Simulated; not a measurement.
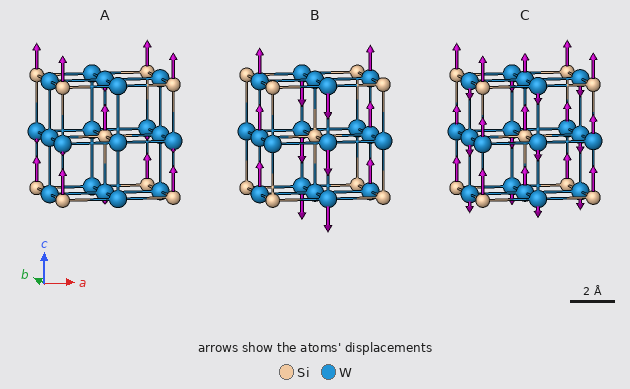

Three modes of solid SiW₃ at the zone centre of a doubled cell, in no order (one member of each degenerate set). The purple arrows are the displacements of the atoms (eigenvector over the root of the mass), of arbitrary overall length and sign. The picture is a ball-and-stick view of the conventional cell, seen slightly off an axis. Lengths and directions refer to the drawn axes.

The calculation used DFT PBE, scalar-relativistic, plane waves, PAW. Settings: plane-wave cutoff 420 eV; k-point mesh 10 × 10 × 10; occupations gaussian; smearing width 0.15 eV; no spin polarisation.

Order them from the lowest to the highest frequency (imaginary ones first).

Answer. C (159i cm⁻¹), B (86i cm⁻¹), A (249 cm⁻¹). C, triply degenerate: All motion is along c; it mainly bends the Si–W, W–W bonds; the kinetic energy is shared as W 86 %, Si 14 %. B, triply degenerate: The Si atoms stay at rest; atoms of one kind move against one another, with no net shift of their sublattice; the Si–W, W–W bond lengths don't change to first order, so for these it is a bending, tilting or sliding motion. A, triply degenerate: All motion is along c; it stretches short Si–W bonds (2.60 Å); the kinetic energy is shared as Si 82 %, W 18 %. Not drawn: 1 imaginary level (164i cm⁻¹), so the structure is unstable. The crystal is metallic in this run.

The PBE phonon run behind this took 4.1 min (wall time) on 2 threads of Arm Neoverse V2, with a peak memory of 1.7 GiB. Command: `dft run input.yaml --threads 2 --pin off --max-ram 5120MiB --backend cpu --events-out ev --progress --plain --runs-dir out`. The host was shared, and the program was a development build.
